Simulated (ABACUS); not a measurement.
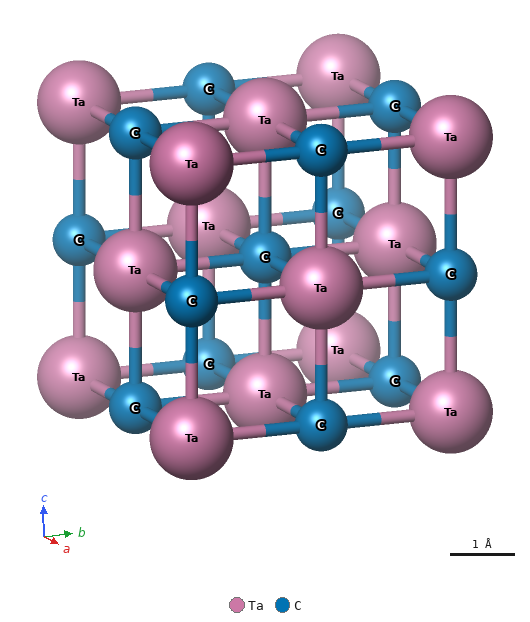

Fig. 1: The input geometry (ball-and-stick view of the cell 4 times as large as that of the calculation, set on its symmetry axes, seen slightly off an axis). Near neighbours in the crystal (not all of them lie inside the picture): Ta has 6 C at 2.22 Å; C has 6 Ta at 2.22 Å.

Electronic-structure run of TaC

- system: TaC (2 atoms in the cell)
- method: Kohn-Sham DFT of a periodic cell, PBE, PseudoDojo NC SR 0.4.1 PBE standard, no spin polarisation (ABACUS 3.10.1)

The structure derives from an entry of the Crystallography Open Database. It belongs to a series of runs on one base structure; here: bands on the converged density.

Input:
```
INPUT_PARAMETERS
suffix              TaC
calculation         nscf
basis_type          lcao
pseudo_dir          ./
orbital_dir         ./
symmetry            -1
dft_functional      pbe
ecutwfc             100.0
pseudo_rcut         10
nspin               1
nbands              14
ks_solver           genelpa
smearing_method     fd
smearing_sigma      0.00367493
scf_thr             1e-07
scf_nmax            100
mixing_type         broyden
mixing_beta         0.7
init_chg            file
out_band            1
```

File STRU:
```
ATOMIC_SPECIES
Ta 180.9479 Ta.upf
C 12.0110 C.upf

NUMERICAL_ORBITAL
Ta_confined-atom_7au_2s1p1d.orb
C_confined-atom_6au_1s1p.orb

LATTICE_CONSTANT
1.8897261246

LATTICE_VECTORS
3.1437967500 0.0000000000 0.0000000000
1.5718983750 2.7226078498 0.0000000000
1.5718983750 0.9075359499 2.5668992975

ATOMIC_POSITIONS
Direct

Ta
0.0
1
0.0000000000 0.0000000000 0.0000000000 1 1 1

C
0.0
1
0.5000000000 0.5000000000 0.5000000000 1 1 1
```

File KPT:
```
K_POINTS
12
Line
0.00000000 0.00000000 0.00000000 10 // G
0.50000000 0.00000000 0.50000000 10 // X
0.50000000 0.25000000 0.75000000 10 // W
0.37500000 0.37500000 0.75000000 10 // K
0.00000000 0.00000000 0.00000000 10 // G
0.50000000 0.50000000 0.50000000 10 // L
0.62500000 0.25000000 0.62500000 10 // U
0.50000000 0.25000000 0.75000000 10 // W
0.50000000 0.50000000 0.50000000 10 // L
0.37500000 0.37500000 0.75000000 1 // K
0.62500000 0.25000000 0.62500000 10 // U
0.50000000 0.00000000 0.50000000 1 // X
```

Launched with:
```bash
OMP_NUM_THREADS=1 mpirun -np 4 abacus > log
```

Log:
```
ABACUS v3.10.1

               Atomic-orbital Based Ab-initio Computation at UStc

 ------------------------------------------------------------------------------------

 READING GENERAL INFORMATION
                           global_out_dir = OUT.TaC/
                           global_in_card = INPUT
                               pseudo_dir = ./
                              orbital_dir = ./
                                    DSIZE = 4
                                    GSIZE = 1

 READING UNITCELL INFORMATION
                                    ntype = 2
                  lattice constant (Bohr) = 1.88973
              lattice constant (Angstrom) = 1

 READING ATOM TYPE 1
                               atom label = Ta
                      L=0, number of zeta = 2
                      L=1, number of zeta = 1
                      L=2, number of zeta = 1
             number of atom for this type = 1

 READING ATOM TYPE 2
                               atom label = C
                      L=0, number of zeta = 1
                      L=1, number of zeta = 1
             number of atom for this type = 1

                        TOTAL ATOM NUMBER = 2
DIRECT COORDINATES
    atom                   x                   y                   z     mag                  vx                  vy                  vz
taud_Ta1            0.0000000000        0.0000000000        0.0000000000  0.0000        0.0000000000        0.0000000000        0.0000000000
taud_C1            0.5000000000        0.5000000000        0.5000000000  0.0000        0.0000000000        0.0000000000        0.0000000000

                          Volume (Bohr^3) = 148.267
                             Volume (A^3) = 21.9709

 Lattice vectors: (Cartesian coordinate: in unit of a_0)
              +3.1438                  +0                  +0
              +1.5719            +2.72261                  +0
              +1.5719           +0.907536             +2.5669
 Reciprocal vectors: (Cartesian coordinate: in unit of 2 pi/a_0)
            +0.318087           -0.183647           -0.129858
                   -0           +0.367295           -0.129858
                   +0                  -0           +0.389575
 The esolver type has been set to : ksdft_lcao

                PAO radial cut off (Bohr) = 10

 Read in pseudopotential file is Ta.upf
                     pseudopotential type = NC
          exchange-correlation functional = PBE
                 nonlocal core correction = 1
                        valence electrons = 13
                                     lmax = 3
                           number of zeta = 4
                     number of projectors = 8
                           L of projector = 0
                           L of projector = 0
                           L of projector = 1
                           L of projector = 1
                           L of projector = 2
                           L of projector = 2
                           L of projector = 3
                           L of projector = 3
                PAO radial cut off (Bohr) = 10

 Read in pseudopotential file is C.upf
                     pseudopotential type = NC
          exchange-correlation functional = PBE
                 nonlocal core correction = 1
                        valence electrons = 4
                                     lmax = 1
                           number of zeta = 2
                     number of projectors = 4
                           L of projector = 0
                           L of projector = 0
                           L of projector = 1
                           L of projector = 1
     initial pseudo atomic orbital number = 14

 SETUP THE ELECTRONS NUMBER
            electron number of element Ta = 13
      total electron number of element Ta = 13
             electron number of element C = 4
       total electron number of element C = 4
            AUTOSET number of electrons:  = 17
                           occupied bands = 9
                                   NLOCAL = 14
                                   NBANDS = 14
                                   NBANDS = 14
                                   NLOCAL = 14

%%%%%%%%%%%%%%%%%%%%%%%%%%%%%%%%%%%%%%%%%%%%%%%%%%%%%%%%%%%%%%%%%%%%%%%%%%%%%%%%%%%%%%%%%%%%%%%%%%%%%%%%%%
 Warning: the number of valence electrons in pseudopotential > 5 for Ta: [Xe] 4f14 5d3 6s2
 Pseudopotentials with additional electrons can yield (more) accurate outcomes, but may be less efficient.
 If you're confident that your chosen pseudopotential is appropriate, you can safely ignore this warning.
%%%%%%%%%%%%%%%%%%%%%%%%%%%%%%%%%%%%%%%%%%%%%%%%%%%%%%%%%%%%%%%%%%%%%%%%%%%%%%%%%%%%%%%%%%%%%%%%%%%%%%%%%%

 SETUP THE PLANE WAVE BASIS
 energy cutoff for charge/potential (unit:Ry) = 400
            fft grid for charge/potential = [ 40, 40, 40 ]
                        fft grid division = [ 5, 5, 5 ]
        big fft grid for charge/potential = [ 8, 8, 8 ]
                                     nbxx = 128
                                     nrxx = 16000

 SETUP PLANE WAVES FOR CHARGE/POTENTIAL
                    number of plane waves = 19987
                         number of sticks = 967

 PARALLEL PW FOR CHARGE/POTENTIAL
     PROC   COLUMNS(POT)             PW
        1            241           4997
        2            241           4997
        3            244           4996
        4            241           4997
 --------------- sum -------------------
        4            967          19987
                            number of |g| = 240
                                  max |g| = 36.1716
                                  min |g| = 0.151769

----------- Double Check Mixing Parameters Begin ------------
mixing_type: broyden
mixing_beta: 0.7
mixing_gg0: 1
mixing_gg0_min: 0.1
mixing_ndim: 8
----------- Double Check Mixing Parameters End ------------

 SETUP K-POINTS
                                    nspin = 1
                                   nkstot = 102
K-POINTS DIRECT COORDINATES
 KPOINTS    DIRECT_X    DIRECT_Y    DIRECT_Z  WEIGHT
       1  0.00000000  0.00000000  0.00000000  1.0000
       2  0.05000000  0.00000000  0.05000000  1.0000
       3  0.10000000  0.00000000  0.10000000  1.0000
       4  0.15000000  0.00000000  0.15000000  1.0000
       5  0.20000000  0.00000000  0.20000000  1.0000
       6  0.25000000  0.00000000  0.25000000  1.0000
       7  0.30000000  0.00000000  0.30000000  1.0000
       8  0.35000000  0.00000000  0.35000000  1.0000
       9  0.40000000  0.00000000  0.40000000  1.0000
      10  0.45000000  0.00000000  0.45000000  1.0000
      11  0.50000000  0.00000000  0.50000000  1.0000
      12  0.50000000  0.02500000  0.52500000  1.0000
      13  0.50000000  0.05000000  0.55000000  1.0000
      14  0.50000000  0.07500000  0.57500000  1.0000
      15  0.50000000  0.10000000  0.60000000  1.0000
      16  0.50000000  0.12500000  0.62500000  1.0000
      17  0.50000000  0.15000000  0.65000000  1.0000
      18  0.50000000  0.17500000  0.67500000  1.0000
      19  0.50000000  0.20000000  0.70000000  1.0000
      20  0.50000000  0.22500000  0.72500000  1.0000
      21  0.50000000  0.25000000  0.75000000  1.0000
      22  0.48750000  0.26250000  0.75000000  1.0000
      23  0.47500000  0.27500000  0.75000000  1.0000
      24  0.46250000  0.28750000  0.75000000  1.0000
      25  0.45000000  0.30000000  0.75000000  1.0000
      26  0.43750000  0.31250000  0.75000000  1.0000
      27  0.42500000  0.32500000  0.75000000  1.0000
      28  0.41250000  0.33750000  0.75000000  1.0000
      29  0.40000000  0.35000000  0.75000000  1.0000
      30  0.38750000  0.36250000  0.75000000  1.0000
[... 72 further k points ...]

           k-point number in this process = 102
       minimum distributed K point number = 102

[... K-POINTS CARTESIAN COORDINATES: 102 rows ...]

[... K-POINTS DIRECT COORDINATES: 102 rows ...]

 SETUP PLANE WAVES FOR WAVE FUNCTIONS
     energy cutoff for wavefunc (unit:Ry) = 100
              fft grid for wave functions = [ 40, 40, 40 ]
                    number of plane waves = 3143
                         number of sticks = 283

 PARALLEL PW FOR WAVE FUNCTIONS
     PROC   COLUMNS(POT)             PW
        1             71            787
        2             71            786
        3             71            786
        4             70            784
 --------------- sum -------------------
        4            283           3143

 SET NONLOCAL PSEUDOPOTENTIAL PROJECTORS
 SET NONLOCAL PSEUDOPOTENTIAL PROJECTORS
 max number of nonlocal projetors among all species is 8

 -------------------------------------------
 NONSELF-CONSISTENT
 -------------------------------------------

 SETUP SEARCHING RADIUS FOR PROGRAM TO SEARCH ADJACENT ATOMS
                  longest orb rcut (Bohr) = 7
   longest nonlocal projector rcut (Bohr) = 2.3
                     search radius (Bohr) = 18.6
              searching radius is (Bohr)) = 18.6
         searching radius unit is (Bohr)) = 1.89
                         PeriodicBoundary = 1
                        Radius(unit:lat0) = 9.84
                                   glayer = [ 5, 5, 5 ]
                             glayer_minus = [ 4, 4, 4 ]

Find the coordinate range of the input atom(unit:lat0).
                                  min_tau = [ -25.2, -14.5, -10.3 ]
                                  max_tau = [ 28.3, 16.3, 11.6 ]
                                BoxNumber = [ 9, 9, 9 ]

 SETUP EXTENDED REAL SPACE GRID FOR GRID INTEGRATION
                          real space grid = [ 40, 40, 40 ]
                 big cell numbers in grid = [ 8, 8, 8 ]
             meshcell numbers in big cell = [ 5, 5, 5 ]
                        extended fft grid = [ 12, 12, 12 ]
                dimension of extened grid = [ 33, 33, 33 ]
                            UnitCellTotal = 125
              Atom number in sub-FFT-grid = 2
    Local orbitals number in sub-FFT-grid = 14
                                ParaV.nnr = 4417
                                 init_chg = file
 try to read charge from file
 Read in the charge density: OUT.TaC//TaC-CHARGE-DENSITY.restart

 LCAO ALGORITHM --------------- ION=   1  ELEC=   1--------------------------------
[... levels at 102 k points of this process ...]

 Density error is 0.00000000000
----------------------------------------------------------
     Energy           Rydberg                 eV
----------------------------------------------------------
 E_KohnSham     -142.1127291564      -1933.5428748578
 E_KS(sigma->0) -142.1124198439      -1933.5386664452
 E_Harris       -142.1127291564      -1933.5428748578
 E_band         -4.1433579246        -56.3732766277
 E_one_elec     -8.3367476963        -113.4272714580
 E_Hartree      14.7769692736        201.0509812922
 E_xc           -34.1077380803       -464.0595837838
 E_Ewald        -114.4445940284      -1557.0985840830
 E_entropy(-TS) -0.0006186250        -0.0084168251
 E_descf        0.0000000000         0.0000000000
 E_exx          0.0000000000         0.0000000000
 E_Fermi        1.5006291311         20.4171067682
----------------------------------------------------------

 charge density convergence is achieved
 final etot is -1933.5428749 eV
 EFERMI = 20.417106768 eV

 STATE ENERGY(eV) AND OCCUPATIONS    NSPIN == 1
 1/102 kpoint (Cartesian) = 0.0000 0.0000 0.0000 (611 pws)
       1       -48.3005      0.0196078
       2       -14.6100      0.0196078
       3       -14.6100      0.0196078
       4       -14.6100      0.0196078
       5        5.43537      0.0196078
       6        18.9731      0.0196078
       7        18.9731      0.0196078
       8        18.9731      0.0196078
       9        20.4561     0.00616202
      10        20.4561     0.00616202
      11        20.4561     0.00616202
      12        21.1296    1.27056e-08
      13        21.1296    1.27056e-08
      14        28.2631    1.39017e-70

 2/102 kpoint (Cartesian) = 0.015904 -0.0091824 0.012986 (624 pws)
       1       -48.2989      0.0196078
       2       -14.6279      0.0196078
       3       -14.6165      0.0196078
       4       -14.6165      0.0196078
       5        5.53053      0.0196078
       6        18.7626      0.0196078
       7        18.7626      0.0196078
       8        18.8570      0.0196078
       9        18.9992      0.0196078
      10        20.8038    8.57371e-06
      11        20.8038    8.57371e-06
      12        21.1733    5.30247e-09
      13        22.6224    1.37171e-21
      14        28.4655    2.42639e-72

 3/102 kpoint (Cartesian) = 0.031809 -0.018365 0.025972 (629 pws)
       1       -48.2942      0.0196078
       2       -14.6794      0.0196078
       3       -14.6354      0.0196078
       4       -14.6354      0.0196078
       5        5.80495      0.0196078
       6        17.4093      0.0196078
       7        18.4193      0.0196078
       8        18.4193      0.0196078
       9        18.5340      0.0196078
      10        21.3016    4.06824e-10
      11        21.5411    3.38352e-12
      12        21.5411    3.38352e-12
      13        24.2540    9.23602e-36
      14        29.0985    7.70759e-78

 4/102 kpoint (Cartesian) = 0.047713 -0.027547 0.038958 (628 pws)
       1       -48.2870      0.0196078
       2       -14.7581      0.0196078
       3       -14.6647      0.0196078
       4       -14.6647      0.0196078
       5        6.22371      0.0196078
       6        16.0442      0.0196078
       7        18.0684      0.0196078
       8        18.1625      0.0196078
       9        18.1625      0.0196078
      10        21.5064    6.77341e-12
      11        22.3954    1.28530e-19
      12        22.3954    1.28530e-19
      13        25.5672    3.62688e-47
      14        30.1444    6.34101e-87

 5/102 kpoint (Cartesian) = 0.063617 -0.036729 0.051943 (623 pws)
       1       -48.2778      0.0196078
       2       -14.8549      0.0196078
       3       -14.7015      0.0196078
       4       -14.7015      0.0196078
       5        6.72256      0.0196078
       6        14.9794      0.0196078
       7        17.5371      0.0196078
       8        18.0426      0.0196078
       9        18.0426      0.0196078
      10        21.7732    3.26031e-14
      11        23.2297    7.28045e-27
      12        23.2297    7.28045e-27
      13        26.5614    8.38558e-56
      14        31.3504        0.00000

 6/102 kpoint (Cartesian) = 0.079522 -0.045912 0.064929 (622 pws)
       1       -48.2676      0.0196078
       2       -14.9595      0.0196078
       3       -14.7422      0.0196078
       4       -14.7422      0.0196078
       5        7.20304      0.0196078
       6        14.2971      0.0196078
       7        17.0080      0.0196078
       8        18.0647      0.0196078
       9        18.0647      0.0196078
      10        22.0812    6.88466e-17
      11        23.9294    6.09257e-33
      12        23.9294    6.09257e-33
      13        27.3756    7.10663e-63
      14        32.2872        0.00000

[... levels at 96 further k points ...]

 --------------------------------------------
 !FINAL_ETOT_IS -1933.542874857756 eV
 --------------------------------------------

 Output bands in file: OUT.TaC/BANDS_1.dat
```

Key numbers:

```json
{"quantity": "outcome", "value": "converged"}
{"quantity": "space group (tolerance 0.01 Å)", "value": "Fm-3m (225)"}
{"quantity": "electrons treated", "value": "17"}
{"quantity": "Fermi energy of the self-consistent step", "value": "20.570 eV"}
{"quantity": "hardware", "value": "4 threads of AMD EPYC (Zen 5), 16 GiB of memory available, shared host"}
{"quantity": "peak memory", "value": "0.36 GiB"}
```

Remarks:

Settings noted for this run: bands on the converged density. The settings depart from the standard set-up of this series, which can bear on the numbers. Points of doubt noted for this run: home made orbitals. Spin–orbit coupling is left out, which matters for Ta.

Run time: the ABACUS run behind this (2 atoms in its input, one SCF iteration) needed 0.31 s of wall time on 4 MPI ranks of AMD EPYC 9R45 (Zen 5). The machine was shared with other jobs.
